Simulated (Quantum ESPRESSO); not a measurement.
**Projected density-of-states run, with input and output: ZrO$_{2}$ (part 2 of 2)**

Continued. System: ZrO$_{2}$ (3 atoms in the cell). Method: Kohn-Sham DFT of a periodic cell, PBE, DFT+U, SSSP 1.3 efficiency PBE, no spin polarisation (Quantum ESPRESSO 7.5); cutoff 748.31 eV, 9×9×9 k-mesh, fermi-dirac of 0.05 eV. The structure derives from a Materials Project entry.

Geometry of the input (Å; fractional positions):
```
0.0000  2.5451  2.5451
2.5451  0.0000  2.5451
2.5451  2.5451  0.0000
Zr 0.0000  0.0000  0.0000
O  0.7500  0.7500  0.7500
O  0.2500  0.2500  0.2500
```

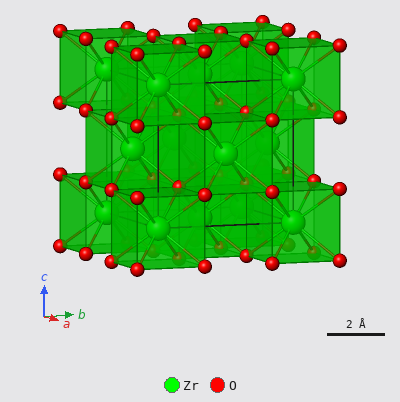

**Figure 1.** The structure as given in the input (polyhedral view of the cell 4 times as large as that of the calculation, set on its symmetry axes, seen slightly off an axis; polyhedra are completed across the faces of the cell). An atom can appear more than once, as a periodic image.

The program's output, continued:
```
   -35.9969 -14.3396 -13.8858 -13.8858  -4.8465  -3.6845   8.0716   8.0716
     9.2789  10.3298  10.9330  10.9330  16.9771  16.9771  18.7775  21.0727
    21.0727  21.8369  25.5629  29.7127  29.7127  33.3553

          k = 0.3143 0.3143-0.3143 (  1519 PWs)   bands (ev):

   -35.9827 -14.4727 -13.9008 -13.9008  -4.7336  -3.6135   8.3011   8.3011
     9.7962   9.9710  10.7810  10.7810  16.8901  16.8901  18.6149  21.0182
    21.0182  21.4851  26.1526  31.1665  31.1665  33.2993

          k = 0.1571 0.0000-0.0000 (  1515 PWs)   bands (ev):

   -36.0273 -13.9294 -13.8546 -13.8546  -5.5604  -3.3562   7.4304   7.4304
     7.7718  10.9533  11.9245  11.9245  16.4093  16.6270  19.4618  21.4419
    21.4419  21.6553  26.4160  27.1280  27.1280  34.7811

          k = 0.2357 0.0786-0.0786 (  1525 PWs)   bands (ev):

   -36.0162 -14.0812 -13.8778 -13.8756  -5.2176  -3.5648   7.6603   7.6785
     8.4628  10.1782  11.7051  11.7645  16.6652  16.9298  19.7592  21.0351
    21.0666  21.4628  26.1884  27.8265  27.8596  33.6408

          k = 0.3143 0.1571-0.1571 (  1529 PWs)   bands (ev):

   -36.0001 -14.2779 -13.9095 -13.9014  -4.8117  -3.7459   7.9974   8.0092
     9.3763   9.6234  11.2643  11.4060  16.8868  17.1097  19.0799  20.7928
    20.8726  22.0280  25.8433  28.9884  29.2852  32.7883

          k = 0.3928 0.2357-0.2357 (  1531 PWs)   bands (ev):

   -35.9853 -14.4237 -13.9448 -13.9143  -4.6307  -3.7108   8.1718   8.3145
     9.4101  10.0962  10.9984  11.0049  16.9340  17.0159  18.6834  20.6237
    20.7997  22.1596  26.1410  30.3739  30.9780  32.6391

          k =-0.2357-0.3928 0.3928 (  1529 PWs)   bands (ev):

   -35.9803 -14.4613 -13.9645 -13.9107  -4.6150  -3.6581   8.1297   8.5015
     9.4460  10.2801  10.5947  11.1386  16.8435  17.0396  18.6445  20.5047
    20.8827  22.0266  26.4275  30.8252  31.4190  32.6658

          k =-0.1571-0.3143 0.3143 (  1534 PWs)   bands (ev):

   -35.9898 -14.3784 -13.9583 -13.8921  -4.6652  -3.7396   7.9760   8.4175
     9.7165   9.8819  10.4075  11.4713  16.7761  17.2161  18.7704  20.4490
    21.0073  22.2695  25.9597  29.4508  30.9775  32.5530

          k =-0.0786-0.2357 0.2357 (  1518 PWs)   bands (ev):

   -36.0058 -14.2083 -13.9265 -13.8672  -4.9454  -3.6940   7.7487   8.0379
     9.0280  10.2601  10.6481  11.8008  16.7539  17.1841  19.2731  20.5166
    21.2858  21.9363  25.9005  28.1520  29.1563  33.0651

          k =-0.0000-0.1571 0.1571 (  1518 PWs)   bands (ev):

   -36.0208 -14.0259 -13.8799 -13.8477  -5.3639  -3.4766   7.5226   7.6329
     8.1343  10.9546  11.1660  11.9520  16.5777  16.8558  19.6330  20.9810
    21.3902  21.6187  26.2295  27.3794  27.7285  34.1769

          k = 0.3143 0.0000-0.0000 (  1515 PWs)   bands (ev):

   -36.0091 -14.1528 -13.9048 -13.9048  -4.9637  -3.7186   7.8372   7.8372
     9.0537   9.2081  11.9005  11.9005  16.7737  16.9820  20.6177  20.6187
    20.6187  20.9254  26.5757  28.0850  28.0850  32.5380

          k = 0.3928 0.0786-0.0786 (  1537 PWs)   bands (ev):

   -35.9966 -14.2878 -13.9483 -13.9314  -4.5805  -3.9050   8.0691   8.1569
     8.5824   9.9447  11.6401  11.6653  17.0063  17.0450  19.6648  20.3621
    20.4397  21.8829  26.6761  28.7586  28.8553  31.6420

          k = 0.4714 0.1571-0.1571 (  1529 PWs)   bands (ev):

   -35.9843 -14.3856 -14.0218 -13.9450  -4.3572  -3.9085   7.8701   8.5177
     8.7081  10.7928  11.1698  11.2966  17.0272  17.1529  18.9685  20.0374
    20.3732  22.8512  26.6087  29.7341  30.0361  31.4055

          k =-0.1571-0.4714 0.4714 (  1537 PWs)   bands (ev):

   -35.9778 -14.4013 -14.0952 -13.9394  -4.3520  -3.7974   7.7900   8.8297
     8.8497  10.5055  11.1176  11.3608  16.8865  17.3073  18.7146  19.8439
    20.4910  23.0584  26.8524  29.6856  30.8544  32.1156

          k =-0.0786-0.3928 0.3928 (  1532 PWs)   bands (ev):

   -35.9819 -14.3496 -14.1159 -13.9171  -4.3645  -3.8548   7.8065   9.0070
     9.0393   9.9421  10.8023  11.6703  16.6873  17.4749  18.9269  19.6952
    20.6618  23.0768  26.7367  28.5871  31.9433  32.0900

          k =-0.0000-0.3143 0.3143 (  1542 PWs)   bands (ev):

   -35.9933 -14.2837 -14.0411 -13.8887  -4.5685  -3.8564   7.7804   8.5769
     9.5595   9.9794  10.0983  11.8977  16.6707  17.4495  19.2583  19.7310
    20.9708  22.7210  26.3786  27.9772  30.8434  32.2218

          k = 0.4714 0.0000-0.0000 (  1544 PWs)   bands (ev):

   -35.9878 -14.3833 -13.9619 -13.9619  -4.2538  -4.0812   7.6555   8.4652
     8.4652  10.7522  11.6018  11.6018  16.8766  17.2417  19.7511  20.0559
    20.0559  22.1915  27.4023  28.9042  28.9042  30.7827

          k = 0.5500 0.0786-0.0786 (  1535 PWs)   bands (ev):

   -35.9786 -14.4500 -14.0164 -13.9785  -4.1917  -3.9643   7.2066   8.7873
     8.8233  11.2181  11.3061  11.5630  16.8196  17.4214  19.0618  19.7438
    20.0068  23.4338  27.3302  29.1320  29.3615  29.9640

          k =-0.0786-0.5500 0.5500 (  1537 PWs)   bands (ev):

   -35.9739 -14.4216 -14.1244 -13.9735  -4.2034  -3.8368   7.2012   8.8190
     9.1680  10.5809  11.2137  11.9926  16.8468  17.5460  18.7219  19.4068
    20.1029  24.2238  27.0500  28.4989  30.1388  30.5683

          k =-0.0000-0.4714 0.4714 (  1536 PWs)   bands (ev):

   -35.9755 -14.3003 -14.2468 -13.9492  -4.1807  -3.8854   7.5252   8.7146
     9.4740   9.8416  11.3398  11.8083  16.7529  17.6012  18.9874  19.1912
    20.3029  23.8834  27.6213  27.6738  31.2573  31.5426

          k = 0.6285 0.0000-0.0000 (  1548 PWs)   bands (ev):

   -35.9721 -14.5227 -13.9992 -13.9992  -4.2960  -3.7580   6.7501   9.1107
     9.1107  11.0956  11.0956  12.1945  16.6114  17.5884  18.5946  19.8687
    19.8687  24.4683  27.1869  28.5159  29.2899  29.2899

          k =-0.0000-0.6285 0.6285 (  1550 PWs)   bands (ev):

   -35.9704 -14.5101 -14.0437 -13.9972  -4.2840  -3.7207   6.7561   9.1131
     9.2590  10.8317  11.0405  12.3867  16.6747  17.6333  18.4348  19.6690
    19.9055  25.4641  26.1082  28.4127  29.5561  29.5814

          k = 0.3143 0.1571-0.0000 (  1527 PWs)   bands (ev):

   -36.0045 -14.2033 -13.9438 -13.8872  -4.8550  -3.7582   7.7941   8.0585
     9.2686   9.4133  11.2326  11.9230  16.7832  17.1668  19.6206  20.2473
    21.0922  21.8287  26.3156  28.0060  28.9743  32.5728

          k = 0.3928 0.2357-0.0786 (  1532 PWs)   bands (ev):

   -35.9906 -14.3284 -14.0132 -13.9111  -4.5105  -3.8722   7.9150   8.4986
     8.9894  10.1980  10.7165  11.7138  16.8154  17.3052  19.0992  19.9895
    20.7587  22.6365  26.3516  28.6774  30.5077  31.9931

          k =-0.2357-0.3928 0.5500 (  1534 PWs)   bands (ev):

   -35.9802 -14.4048 -14.0557 -13.9301  -4.4240  -3.7846   7.9701   8.5512
     9.0849  10.4605  10.8413  11.3839  16.8807  17.2330  18.7348  20.0185
    20.6092  22.7864  26.6523  29.8585  30.9892  31.9603

          k = 0.4714 0.1571-0.0000 (  1540 PWs)   bands (ev):

   -35.9860 -14.3704 -14.0160 -13.9515  -4.2440  -4.0456   7.7735   8.4117
     8.6680  10.8249  11.1327  11.6330  16.9660  17.2360  19.5105  19.6052
    20.2901  22.8054  27.0114  28.7276  29.7691  30.9392

          k =-0.1571-0.4714 0.6285 (  1540 PWs)   bands (ev):

   -35.9777 -14.3878 -14.1110 -13.9680  -4.1692  -3.9439   7.5875   8.4047
     9.1685  10.6235  11.3647  11.5525  17.0000  17.3486  18.9150  19.4855
    20.1932  23.6422  27.1185  29.2281  29.5497  30.9155

          k =-0.0786-0.3928 0.5500 (  1535 PWs)   bands (ev):

   -35.9756 -14.3356 -14.1987 -13.9622  -4.1754  -3.8899   7.7134   8.3051
     9.4920  10.1339  11.3327  11.7175  16.9380  17.4510  18.8254  19.3647
    20.2558  23.7677  27.3136  28.6649  30.1358  31.7051

          k =-0.0000-0.3143 0.4714 (  1533 PWs)   bands (ev):

   -35.9811 -14.3257 -14.1504 -13.9374  -4.2170  -3.9644   7.8387   8.4781
     9.1967  10.1543  11.0799  11.6727  16.7968  17.4697  19.2420  19.2701
    20.4522  23.3897  27.0810  28.2303  31.0019  31.6655

          k =-0.0786-0.5500 0.7071 (  1547 PWs)   bands (ev):

   -35.9731 -14.4675 -14.0630 -13.9976  -4.2181  -3.8162   6.9920   8.7774
     9.2932  10.8199  11.1439  12.1404  16.8261  17.5504  18.6396  19.5477
    19.9399  24.5313  27.0208  28.5554  29.1974  29.9397

          k =-0.0000-0.4714 0.6285 (  1533 PWs)   bands (ev):

   -35.9725 -14.3970 -14.1606 -13.9918  -4.1534  -3.8397   7.2246   8.5004
     9.5878  10.3861  11.1541  12.2148  16.9546  17.5735  18.6493  19.2305
    20.0136  24.6492  27.1968  28.2357  29.4682  30.5699

          k =-0.0786-0.3928 0.7071 (  1543 PWs)   bands (ev):

   -35.9738 -14.3258 -14.2211 -13.9944  -4.0328  -3.9682   7.6484   8.0068
     9.7814  10.2004  11.2091  12.0900  17.1603  17.4301  18.8333  19.0370
    20.0387  24.3625  27.7527  28.5293  28.8372  31.2389

     the Fermi energy is    14.4159 ev

!    total energy              =    -182.82245975 Ry
     estimated scf accuracy    <          8.2E-12 Ry
     smearing contrib. (-TS)   =       0.00000000 Ry
     internal energy E=F+TS    =    -182.82245975 Ry

     The total energy is F=E-TS. E is the sum of the following terms:
     one-electron contribution =     -22.93396009 Ry
     hartree contribution      =      27.03106135 Ry
     xc contribution           =     -32.89112269 Ry
     ewald contribution        =    -135.12331163 Ry
     Hubbard energy            =       0.11523669 Ry
     one-center paw contrib.   =     -19.02036338 Ry

     convergence has been achieved in  11 iterations

     negative rho (up, down):  6.547E-02 0.000E+00

     Forces acting on atoms (cartesian axes, Ry/au):

     atom    1 type  1   force =    -0.00000000    0.00000000   -0.00000000
     atom    2 type  2   force =    -0.00000000    0.00000000    0.00000000
     atom    3 type  2   force =     0.00000000   -0.00000000   -0.00000000

     Total force =     0.000000     Total SCF correction =     0.000000

     Computing stress (Cartesian axis) and pressure

     negative rho (up, down):  6.547E-02 0.000E+00
          total   stress  (Ry/bohr**3)                   (kbar)     P=       56.55
   0.00038441   0.00000000   0.00000000           56.55        0.00        0.00
   0.00000000   0.00038441  -0.00000000            0.00       56.55       -0.00
   0.00000000  -0.00000000   0.00038441            0.00       -0.00       56.55

=------------------------------------------------------------------------------=
   JOB DONE.
=------------------------------------------------------------------------------=
```

File pp_density.out:
```
This program is part of the open-source Quantum ESPRESSO suite
     for quantum simulation of materials; please cite
         "P. Giannozzi et al., J. Phys.:Condens. Matter 21 395502 (2009);
         "P. Giannozzi et al., J. Phys.:Condens. Matter 29 465901 (2017);
         "P. Giannozzi et al., J. Chem. Phys. 152 154105 (2020);
          URL
     in publications or presentations arising from this work. More details at

     ./tmp/pwscf.save/
     file O.pbe-n-kjpaw_psl.0.1.UPF: wavefunction(s)  2P renormalized

     IMPORTANT: XC functional enforced from input :
     Exchange-correlation= PBE
                           (   1   4   3   4   0   0   0)
     Any further DFT definition will be discarded
     Please, verify this is what you really want

     G-vector sticks info
     --------------------
     sticks:   dense  smooth     PW     G-vecs:    dense   smooth      PW
     Sum        1393     703    211                34621    12195    2085

     Using Slab Decomposition

     Check: negative core charge=   -0.000002

     negative rho (up, down):  6.547E-02 0.000E+00

     Calling punch_plot, plot_num =   0
     Writing data to file  density.dat
     Reading data from file  density.dat

     Writing data to be plotted to file density.cube
     Plot Type: 3D                     Output format: Gaussian cube

=------------------------------------------------------------------------------=
   JOB DONE.
=------------------------------------------------------------------------------=
```

File pp_potential.out:
```
This program is part of the open-source Quantum ESPRESSO suite
     for quantum simulation of materials; please cite
         "P. Giannozzi et al., J. Phys.:Condens. Matter 21 395502 (2009);
         "P. Giannozzi et al., J. Phys.:Condens. Matter 29 465901 (2017);
         "P. Giannozzi et al., J. Chem. Phys. 152 154105 (2020);
          URL
     in publications or presentations arising from this work. More details at

     ./tmp/pwscf.save/
     file O.pbe-n-kjpaw_psl.0.1.UPF: wavefunction(s)  2P renormalized

     IMPORTANT: XC functional enforced from input :
     Exchange-correlation= PBE
                           (   1   4   3   4   0   0   0)
     Any further DFT definition will be discarded
     Please, verify this is what you really want

     G-vector sticks info
     --------------------
     sticks:   dense  smooth     PW     G-vecs:    dense   smooth      PW
     Sum        1393     703    211                34621    12195    2085

     Using Slab Decomposition

     Check: negative core charge=   -0.000002

     negative rho (up, down):  6.547E-02 0.000E+00

     Calling punch_plot, plot_num =  11
     Writing data to file  potential.dat
     Reading data from file  potential.dat

     Writing data to be plotted to file potential.cube
     Plot Type: 3D                     Output format: Gaussian cube

=------------------------------------------------------------------------------=
   JOB DONE.
=------------------------------------------------------------------------------=
```

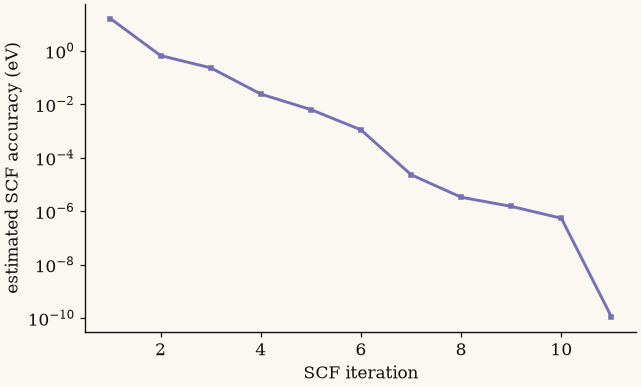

**Figure 2.** Convergence of the self-consistent field: estimated SCF accuracy against the iteration. The field takes 11 iterations in all.

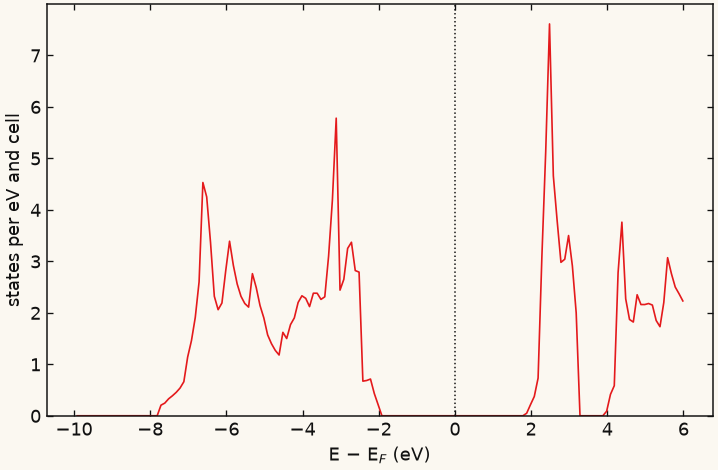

**Figure 3.** Density of states from the levels on the mesh of the run, whose fine structure reflects that mesh, with energies from the Fermi level of the run. At the top of the window the curve may fall because the computed bands end.

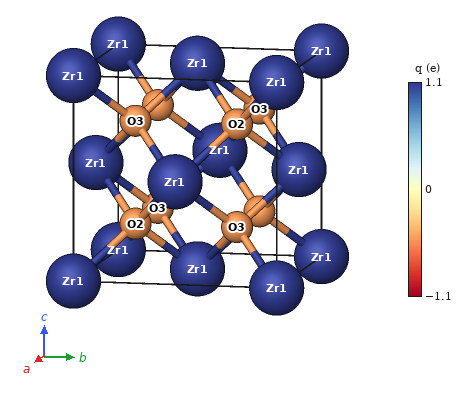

**Figure 4.** Löwdin charges, as the colour of each atom (ball-and-stick view of the cell 4 times as large as that of the calculation, set on its symmetry axes, seen slightly off an axis; atoms are numbered from 1 in the order of the input). By element: Zr +1.06 and O −0.50 e.

Summary:

| quantity | value |
| --- | --- |
| outcome | converged |
| space group (tolerance 0.01 Å) | Fm-3m (225) |
| electrons treated | 24 |
| free energy | −2487.4263 eV |
| Fermi energy | 14.416 eV |
| gap on the k-point mesh | 3.89 eV |
| pressure | 5.65 GPa |
| largest force (length of the vector) | under 0.001 eV/Å |
| wall time | 94 s |
| peak memory | 0.18 GiB |

Notes on the run: negative rho. The cell is under a pressure of 5.7 GPa at this level, so it is not at its volume of zero pressure.

Hardware: one thread of Arm Neoverse V1. The host was shared with other jobs.
